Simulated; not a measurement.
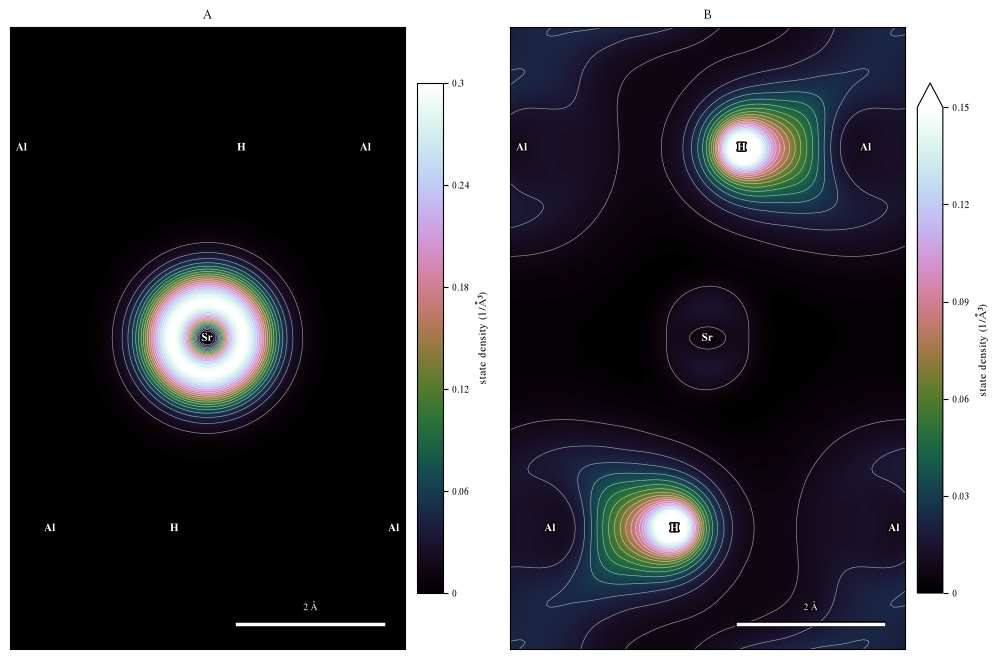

SrAl2H2: densities of the states in two energy windows, on the (110) plane of the conventional cell.

Space group P-3m1.

Method: DFT PBE, scalar-relativistic, plane waves, PAW.

Core electrons are frozen (PAW), so the fields are smoothed inside the atomic spheres.

```yaml
crystal:
  lattice:
    - [4.52530, 0.00000, 0.00000]
    - [-2.26265, 3.91902, 0.00000]
    - [0.00000, 0.00000, 4.72140]
  atoms:
    - { symbol: Sr, position: [0.00000, 0.00000, 0.00000] }
    - { symbol: Al, position: [0.33333, 0.66667, 0.45890] }
    - { symbol: Al, position: [0.66667, 0.33333, 0.54110] }
    - { symbol: H, position: [0.33333, 0.66667, 0.09760] }
    - { symbol: H, position: [0.66667, 0.33333, 0.90240] }
```

Match the panels to the energy ranges (zero at the Fermi level): −17.83 to −17.63 eV and −8.7 to −5.8 eV.

Answer. Panel A: −17.83 to −17.63 eV, a separate group of bands (semicore or deep states), mainly Sr 4p (over 95 %).
Panel B: −8.7 to −5.8 eV, the lower third of the occupied valence band, mainly Al 3s (35 %), H 1s (30 %) and Al 3p (20 %).
The characters are Löwdin shares on a minimal set of atomic orbitals.

Cost of the run: 7 s on 2 threads of Arm Neoverse N1, on a shared host, peak memory 0.37 GiB.
